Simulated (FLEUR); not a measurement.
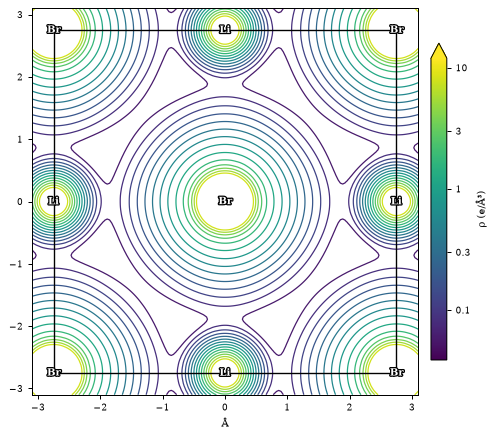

*LiBr. Electron density on the (001) plane of the conventional cell.*

Space group Fm-3m.

Level of theory: FLEUR Kohn-Sham DFT of a periodic cell, revPBE, all-electron (FLEUR MaX-R8.1 (later development tree)).

The calculation treats all electrons.

What does the map show?

- The plane passes through Br and Li nuclei.
- Li–Br (2.75 Å): the density is about 0.2 e/Å³ at the midpoint.
- Between the atoms the lowest density in this plane is 0.04 e/Å³.

Metal or insulator at this level of theory?

It is gapped, with a Kohn–Sham gap of 5.1 eV on the k-point mesh, an upper bound to the gap of this method.

Time and hardware: the revPBE band structure behind this (2 atoms in its input) took 55 s of wall time on one thread of Arm Neoverse V1. The host was shared with other jobs.
